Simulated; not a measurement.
A series of calculations on GaIr

Part 1: Relaxation

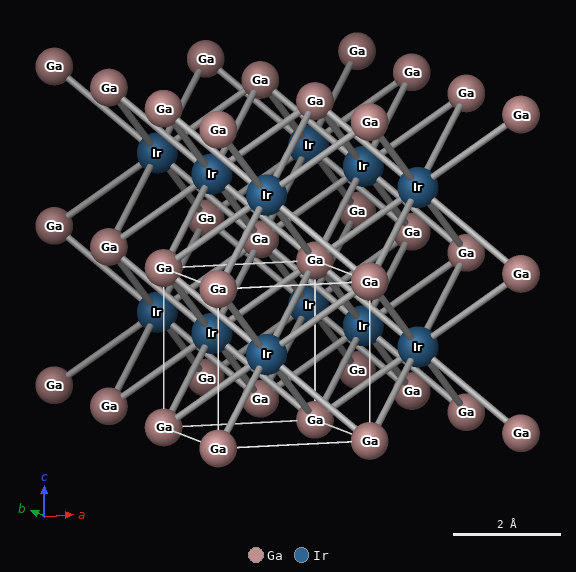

This is the input geometry for a relaxation of crystalline GaIr (set up in Pm-3m). A ball-and-stick model of the cell of the calculation, repeated 2 × 3 × 2 with one cell outlined, seen slightly off an axis.

Case: relaxed at 3 GPa.

Level of theory: DFT PBE, scalar-relativistic, plane waves, PAW.

Input file:
```yaml
crystal:
  lattice:
    - [3.0277178392, 0.0, 0.0]
    - [0.0, 3.0277178392, 0.0]
    - [0.0, 0.0, 3.0277178392]
  atoms:
    - { symbol: Ga, position: [0.0, 0.0, 0.0] }
    - { symbol: Ir, position: [0.5, 0.5, 0.5] }
basis:
  ecutwfc: 420
kpoints:
  mp_grid: { grid: [14, 14, 14] }
hamiltonian:
  xc: pbe
scf:
  occupations: { method: gaussian, width: 0.1 }
output:
  forces: true
  stress: true
  eigenvalues: true
relax:
  adjacent_minimum: "off"
  f_tol: 0.008
  max_steps: 50
  cell: { stress_tol: 0.08, p_target: 3.0 }
```

**What does the optimiser find from here?**

The atoms keep their places relative to the cell (all moves are under 0.005 Å). The volume changes by +1.5 %, with a = b = c 3.028 → 3.043 Å (+0.5 %). Among the contacts that change: Ga1–Ir2 2.622 → 2.635 Å. The space group stays Pm-3m (No. 221). The energy falls by 6.3 meV per atom in 2 accepted moves (3 points after the start). With the target pressure of 3 GPa, the enthalpy E + pV changes by −2.3 meV per atom. All forces vanish by symmetry, so only the cell relaxes. The pressure goes from 6.61 to 2.92 GPa. At 1 point the geometry stayed and the basis and grid were re-selected for the new cell (energy shift of 0.1 meV per atom at most each time).

Part 2: Relaxation

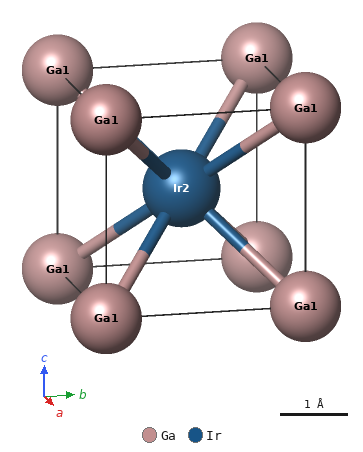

Starting structure of crystalline GaIr (set up in Pm-3m). The picture is a ball-and-stick view of the cell of the calculation, seen slightly off an axis.

Case: relaxed at -3 GPa.

Method: DFT PBE, scalar-relativistic, plane waves, PAW.

Input
```yaml
crystal:
  lattice:
    - [3.0853869279, 0.0, 0.0]
    - [0.0, 3.0853869279, 0.0]
    - [0.0, 0.0, 3.0853869279]
  atoms:
    - { symbol: Ga, position: [0.0, 0.0, 0.0] }
    - { symbol: Ir, position: [0.5, 0.5, 0.5] }
basis:
  ecutwfc: 420
kpoints:
  mp_grid: { grid: [14, 14, 14] }
hamiltonian:
  xc: pbe
scf:
  occupations: { method: gaussian, width: 0.1 }
output:
  forces: true
  stress: true
  eigenvalues: true
relax:
  adjacent_minimum: "off"
  f_tol: 0.008
  max_steps: 50
  cell: { stress_tol: 0.08, p_target: -3.0 }
```

> Predict the outcome.

No atom moves by more than 0.005 Å relative to the cell. Cell: a = b = c 3.085 → 3.071 Å (−0.5 %). Volume −1.4 %. Near-neighbour distances that change, for instance: Ga1–Ir2 2.672 → 2.660 Å. The space group stays Pm-3m (No. 221). The energy falls by 5.5 meV per atom in 2 accepted moves (3 points after the start). With the target pressure of -3 GPa, the enthalpy E + pV changes by −1.8 meV per atom. All forces vanish by symmetry, so only the cell relaxes. The pressure goes from −5.72 to −3.05 GPa. At 1 point the geometry stayed and the basis and grid were re-selected for the new cell (energy shift of 0.1 meV per atom at most each time). The run took of the order of 19 core-seconds on a shared host.

History of the run:

| step | E − E(0), meV/atom | pressure, GPa | volume, Å³/atom | note |
| --- | --- | --- | --- | --- |
| 0 | 0.00 | -5.72 | 14.686 |  |
| 1 | -7.58 | -0.88 | 14.334 |  |
| 2 | -5.62 | -3.06 | 14.486 |  |
| 3 | -5.50 | -3.05 | 14.486 | same geometry, new basis |

Part 3: A change

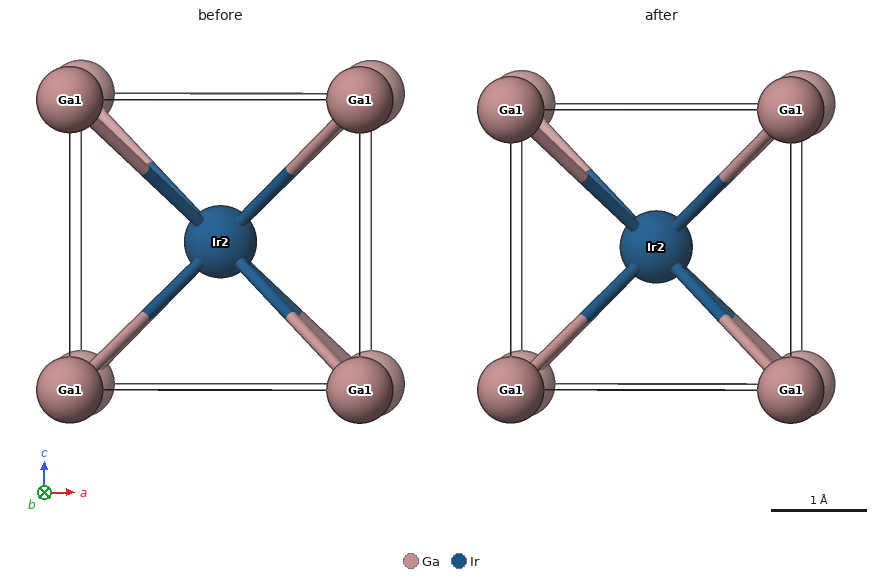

Left: crystalline GaIr (set up in Pm-3m). Right: the same structure after one change, at the same scale. A ball-and-stick model of the cell of the calculation, seen from a free direction.

Level of theory: DFT PBE, scalar-relativistic, plane waves, PAW. (plane-wave cutoff 420 eV; k-point mesh 14 × 14 × 14; occupations gaussian; smearing width 0.1 eV; no spin polarisation)

The crystal is put under a hydrostatic pressure of 30 GPa. Cell and atoms are relaxed at that pressure.

Q: And its effect?

A: Energy change: +121 meV per atom. Pressure: 0.0 GPa before, 30.0 GPa after. The volume changes by −10.0 %, with a = b = c 3.056 → 2.950 Å (−3.5 %). No atom moves by more than 0.005 Å relative to the cell. Some distances before and after: Ga–Ir 2.647 → 2.555 Å. The space group stays Pm-3m (No. 221).

Part 4: Series

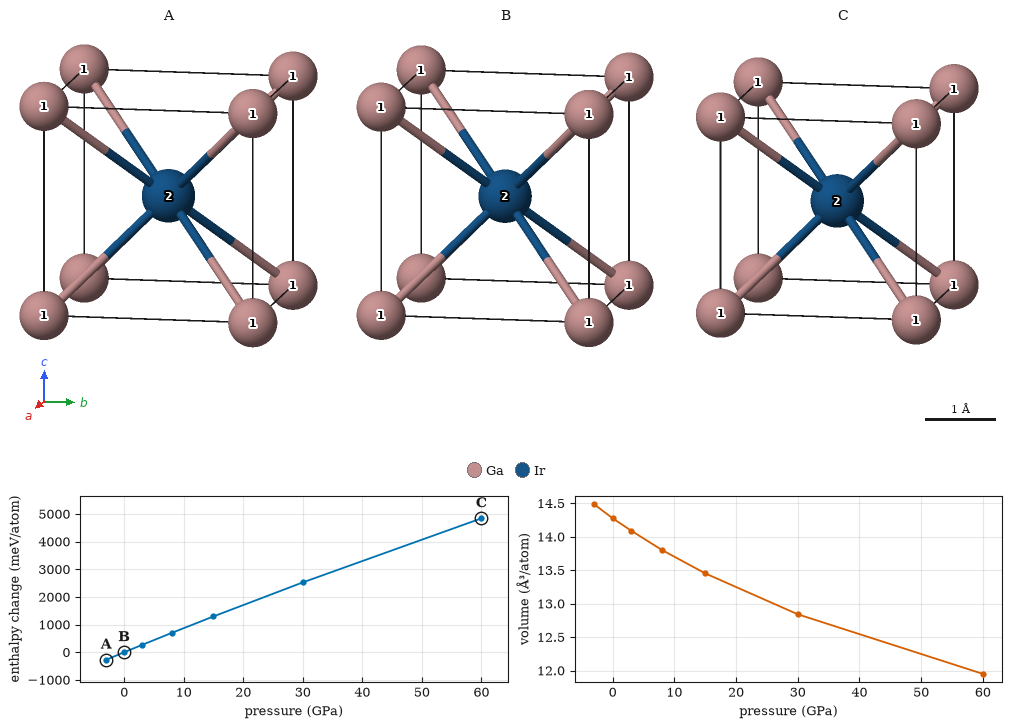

Members of a series of calculations on crystalline GaIr (set up in Pm-3m), marked on the first curve. A ball-and-stick model of the cell of the calculation, seen slightly off an axis.

All numbers below come from DFT PBE, scalar-relativistic, plane waves, PAW. Set-up: plane-wave cutoff 420 eV; k-point mesh 14 × 14 × 14; occupations gaussian; smearing width 0.1 eV; no spin polarisation.

Q: How does the crystal respond to pressure?

A: The structure is relaxed at several pressures. A (pressure −3.0 GPa): enthalpy change −269 meV/atom, volume 14.49 Å³ per atom. B (pressure 0.0 GPa): enthalpy change 0.0 meV/atom, volume 14.28 Å³ per atom. C (pressure 60.0 GPa): enthalpy change 4841 meV/atom, volume 11.95 Å³ per atom. The rest compares A with C. The drawn cell changes as follows: a = b = c 3.071 → 2.881 Å (−6.2 %); the volume changes by −17.5 %. Some distances before and after: Ga–Ir 2.660 → 2.495 Å.
